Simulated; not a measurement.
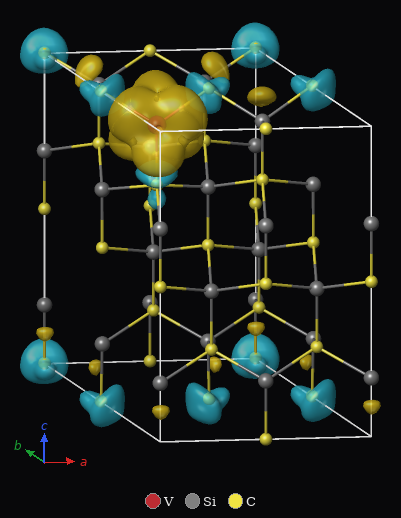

*VSi15C16 (cell with a defect). Isosurfaces of the spin density (up minus down) at +0.008 (yellow) and −0.008 e/Å³ (cyan), seen at an oblique angle. Sticks mark near contacts.*

Spin-polarised.

Computed with DFT PBE, scalar-relativistic, plane waves, PAW.

```
V Si C
1.0
    -6.18824    0.00000    0.00000
     3.09412   -5.35917    0.00000
     0.00000    0.00000   10.12934
V Si C
1 15 16
Direct
  0.16667 0.33333 0.93393
  0.16777 0.83389 0.93779
  0.66611 0.33223 0.93779
  0.66611 0.83389 0.93779
  0.33354 0.16646 0.43826
  0.33354 0.66708 0.43826
  0.83292 0.16646 0.43826
  0.83333 0.66667 0.43785
  0.50154 0.50077 0.68677
  0.50000 0.00000 0.68811
  0.99923 0.50077 0.68677
  0.99923 0.99846 0.68677
  0.50022 0.50011 0.18974
  0.50000 0.00000 0.18815
  0.99989 0.50011 0.18974
  0.99989 0.99978 0.18974
  0.16667 0.33333 0.74039
  0.16631 0.83315 0.74961
  0.66685 0.33369 0.74961
  0.66685 0.83315 0.74961
  0.33363 0.16637 0.25029
  0.33363 0.66726 0.25029
  0.83274 0.16637 0.25029
  0.83333 0.66667 0.25135
  0.99949 0.99898 0.49960
  0.99949 0.50051 0.49960
  0.50000 0.00000 0.50102
  0.50102 0.50051 0.49960
  0.99596 0.99193 0.00360
  0.99596 0.50404 0.00360
  0.50000 0.00000 0.00024
  0.50807 0.50404 0.00360
```

Which atoms carry the moments, and with what signs?

The spin density sits on V: +0.7 μB in one cell of 32 atoms: a single local moment. The cell of the calculation (32 atoms) carries 1.0 μB of net spin moment.
